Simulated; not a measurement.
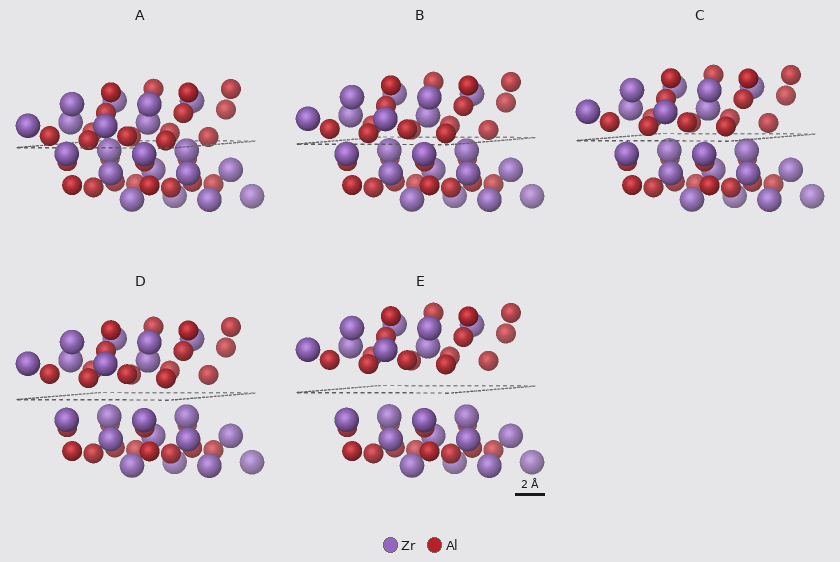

A scan of solid Zr₂Al₃ (Fdd2) along one coordinate. A spheres-only model of the layers on both sides of the dashed plane, seen from the side, nearly along that plane.

Theory: DFT PBEsol, scalar-relativistic, plane waves, PAW. (plane-wave cutoff 420 eV; k-point mesh 8 × 8 × 3; occupations gaussian; smearing width 0.15 eV; no spin polarisation). Energies (free energies at the smearing named) are counted from the relaxed crystal.

> What is being scanned?

The crystal is pulled apart rigidly along the normal of the (0 −1 0) plane of the conventional cell, at a cut between a plane of Zr below and one of Al above, 0.85 Å apart. In the frames the opening is 0.00 Å (A), 0.50 Å (B), 1.00 Å (C), 2.00 Å (D), 3.00 Å (E). One cut stands in each cell, which starts 13.8 Å high; nothing is relaxed, and the dashed outline marks the cut. Their energies are 0.000 J/m², 0.711 J/m², 1.888 J/m², 3.550 J/m², 4.226 J/m².

Run times: 5 of the runs behind this (PBEsol single point; inputs of 20 atoms) needed 41 s to 2.3 min of wall time each (median 1.7 min), on 2 threads of Intel Xeon at 2.8 GHz (Skylake/Cascade Lake). The hosts were shared with other jobs. The program was a development build.
